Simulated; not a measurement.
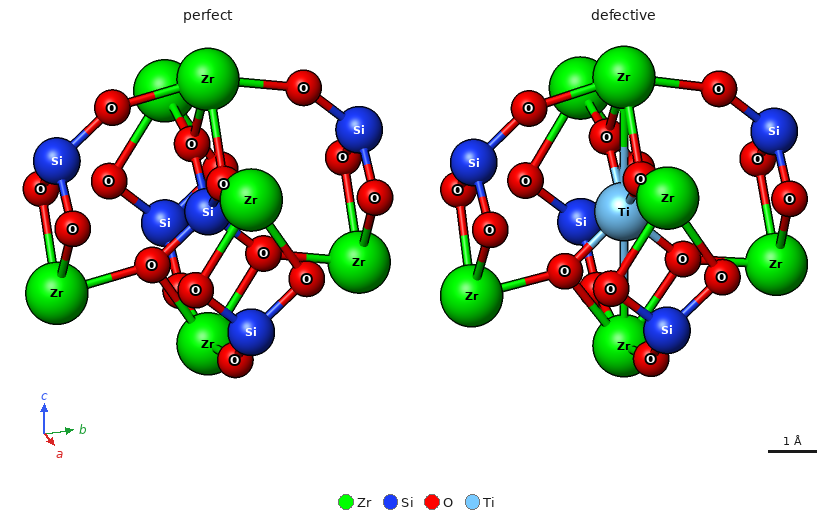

Left: perfect ZrSiO4. Right: the same region with one point defect, after relaxing the atoms in a supercell of 48 sites. A ball-and-stick model of the atoms within 3.8 Å of one point, seen from a free direction.

These are results of DFT PBE, scalar-relativistic, plane waves, PAW, not measurements. Settings: plane-wave cutoff 420 eV; k-point mesh 2 × 2 × 2; occupations gaussian; smearing width 0.01 eV; mesh shifted by (0.5, 0.5, 0.5); collinear spin. The cell is small and the k-mesh coarse, so the numbers are rough. The axes drawn are those of the host's conventional cell.

**Which defect is it?**

A silicon atom is replaced by titanium.

The charge state of the cell is 0.

**How does the lattice respond?**

In the host the Si atom has 4 O at 1.64 Å; the Ti atom ends with 4 O at 1.79 Å. Of the host's atoms, an oxygen atom moves furthest from its site, by 0.16 Å. The cell ends without a net magnetic moment. Relaxing the atoms from the host's sites lowers the energy by 2.13 eV. At a tolerance of 0.02 Å the relaxed supercell has space group I-42m.

Wall-clock times with 48 atoms in the input, where recorded: PBE single point, 15 s on 4 threads of Arm Neoverse N1; PBE relaxation, 4.9 min on 4 threads of Arm Neoverse V2. This isn't a like-for-like benchmark. The machines were shared with other jobs. The program was a development build.
